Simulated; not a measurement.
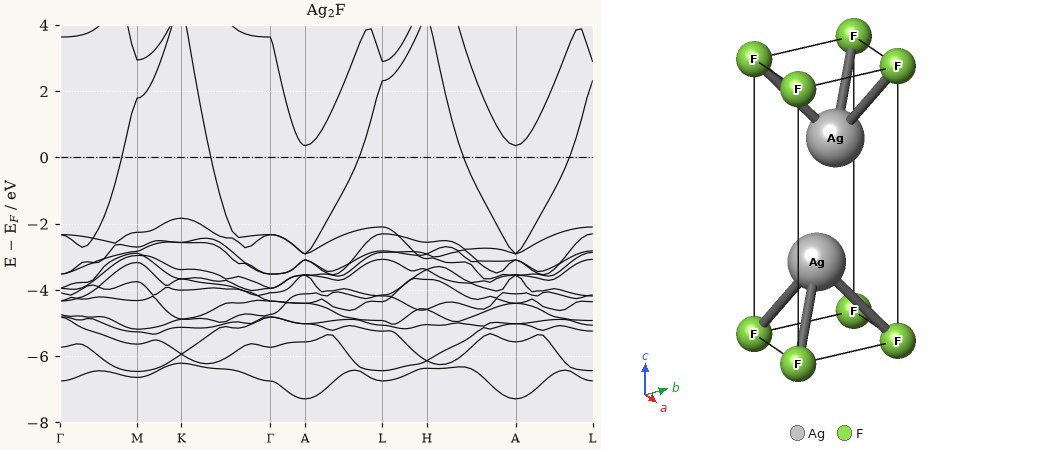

What does this figure show?

Band structure of Ag2F, space group P-3m1, 3 atoms in the cell, beside the structure. DFT, r2SCAN, all-electron LAPW, scalar-relativistic, no spin polarisation, 16×16×7 k mesh. Energies are counted from the Fermi level. The path runs straight from each named point to the next.

A metal: 1 band crosses the Fermi level along this path. At M the nearest levels lie 2.26 eV below and 1.79 eV above the Fermi level.

The electron count is odd and the run has no spin polarisation, so a magnetic state may lie lower.

Run time: the run behind this (3 atoms in its input) needed 2.4 min on one thread of Intel Xeon Platinum 8259CL (Skylake/Cascade Lake). The host was shared, and the program was a development build.
